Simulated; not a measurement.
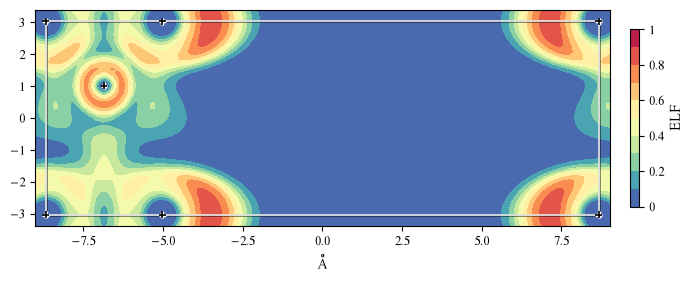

The ELF on a plane through atoms (crosses mark nuclei in the plane).

These are results of an electronic-structure code, DFT PBE+D3(BJ), scalar-relativistic, plane waves, PAW, not measurements.

Candidates:
A. Te2W, a = 3.51 Å, b = 3.51 Å, c = 17.35 Å, α = 90.00°, β = 90.00°, γ = 120.00°. Space group P-6m2; a cell that goes back to a database of computed crystals (as listed there, or changed since), not necessarily the ambient phase.
B. HfO2 (slab), a = 7.17 Å, b = 7.17 Å, c = 23.32 Å, α = 90.00°, β = 90.00°, γ = 120.00°. Relaxed with some atoms or directions held in place (force components of up to 0.9 eV/Å remain).

Which system is this?

Answer. Candidate A: Te2W on the (110) plane of the conventional cell, which holds Te and W. Te–W (2.73 Å): the ELF peaks at about 0.65 between the atoms.

Of two timed runs behind this, the shorter took 53 s of wall time and the longer 69 s, on 1 to 8 threads of Intel Xeon Platinum 8375C (Ice Lake) or Intel Xeon Platinum 8488C (Sapphire Rapids). Shared hosts; development build.
